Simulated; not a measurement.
# C (slab): what the fields show

Input file:

```
crystal:
  lattice:
    - [2.4656963731, -7.7607e-06, 0.0]
    - [1.2328554416, 2.1353515084, 0.0]
    - [0.0, 0.0, 26.0015393195]
  atoms:
    - { symbol: C, position: [0.1656234898, 0.1656234898, 0.5000002658] }
    - { symbol: C, position: [0.4989568488, 0.4989568488, 0.4999997342] }
  periodic: [true, true, false]
basis:
  ecutwfc: 500
kpoints:
  mp_grid: { grid: [21, 21, 1] }
  band_path:
    path:
      - [0, 0, 0]
      - [0.5, 0, 0]
      - [0.6666666666667, 0.3333333333333, 0]
      - [0, 0, 0]
    npoints: 8
hamiltonian:
  xc: r2scan
scf:
  occupations: { method: gaussian, width: 0.1 }
output:
  forces: true
  stress: true
  eigenvalues: true
  populations: true
  write_density: true
  write_potential: true
  elf: true
  volumetric_format: npy
```

Launched as:

```sh
dft run input.yaml --threads 1 --pin off --max-ram 3072MiB --backend cpu --events-out ev --progress --plain --runs-dir out
```

Level of theory: DFT r2SCAN, scalar-relativistic, plane waves, PAW.

In a PAW calculation such maps are meaningful between the atoms, not at the nuclei.

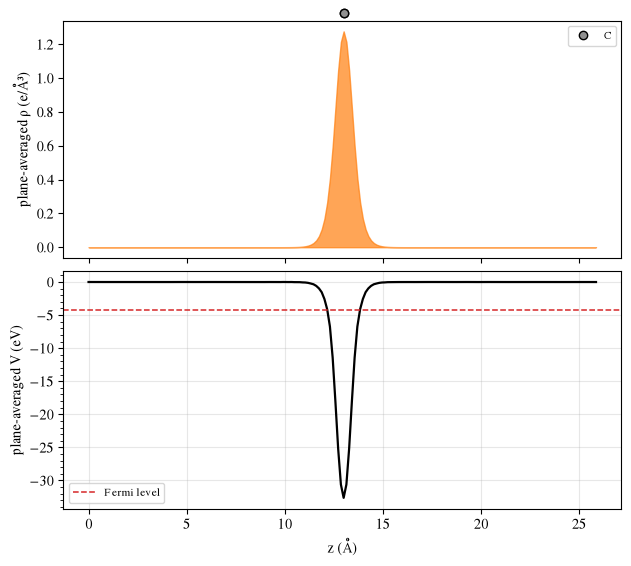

Figure 1. Plane average of the electrostatic potential (local pseudopotential plus Hartree) felt by an electron and of the valence charge density (pseudo) across the slab. Circles mark the heights of the atoms.

How far below the vacuum level is the Fermi level?

The potential is flat in the vacuum, 4.3 eV above the Fermi level; this is the work function, the same on both faces.

How thick is the slab, and how wide the vacuum?

The outermost nuclei are 0.0 Å apart, in 1 atomic plane; the rest of the cell's height, 26.0 Å, is vacuum.

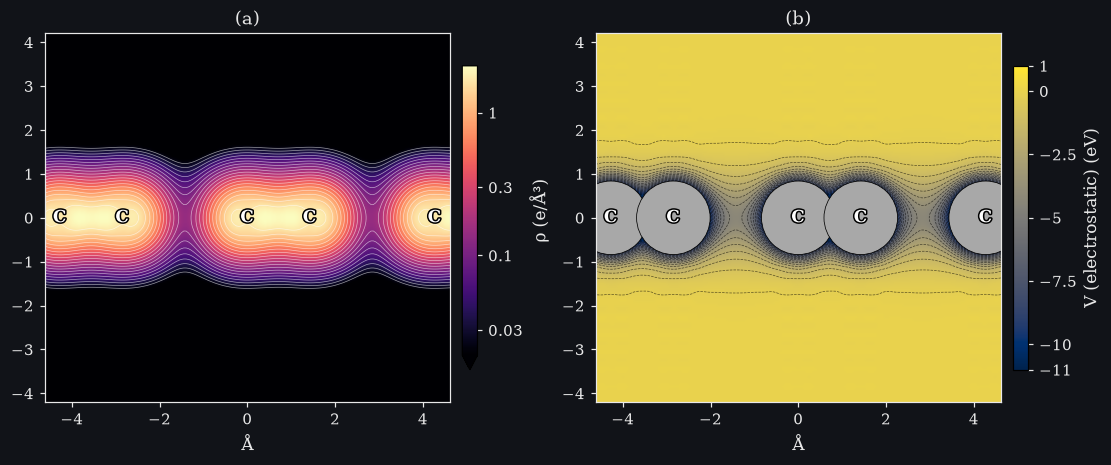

Figure 2. (a) valence electron density; (b) electrostatic potential (local pseudopotential plus Hartree) felt by an electron on the (11̄0) plane of the calculation cell, a cut from vacuum to vacuum. Grey discs cover the atomic cores in the potential map.

Read the bonding off the picture.

- The section cuts through C sites.
- C–C (1.42 Å): the density is about 2 e/Å³ at the midpoint.
- The density dies away to nearly zero in the vacuum.
- Outside the cores the potential energy rises away from the atoms and is highest in the vacuum; its zero is arbitrary.

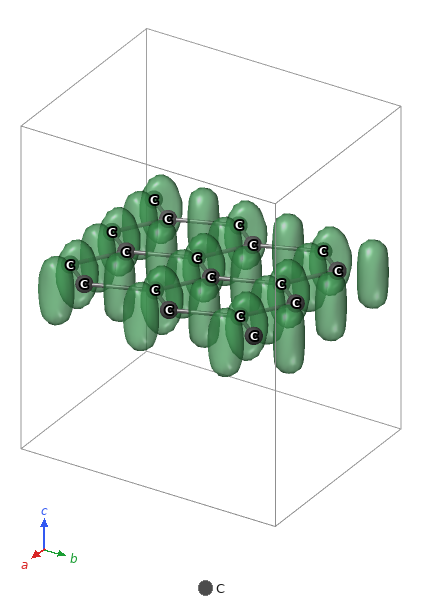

Figure 3. Isosurface of the ELF at 0.8 (green), seen slightly off an axis. Only the valence region is drawn (cores and ρ < 0.01 e/Å³ removed). Sticks mark near contacts.

Where are the electrons localised?

The ELF exceeds this value in three regions between bonded C–C atoms, counted in one cell of 2 atoms. Counts are for one cell; the picture repeats the cell along the surface. Along the contacts the grid gives the following. C–C (1.42 Å): the ELF peaks at about 0.95 between the atoms.

Does the calculation make it a metal, or give it a gap?

It is gapless in this calculation (a metal or semimetal).

Run time: the r2SCAN single point behind this (2 atoms in its input) took 17 s of wall time on one thread (processor not recorded). The program was a development build.
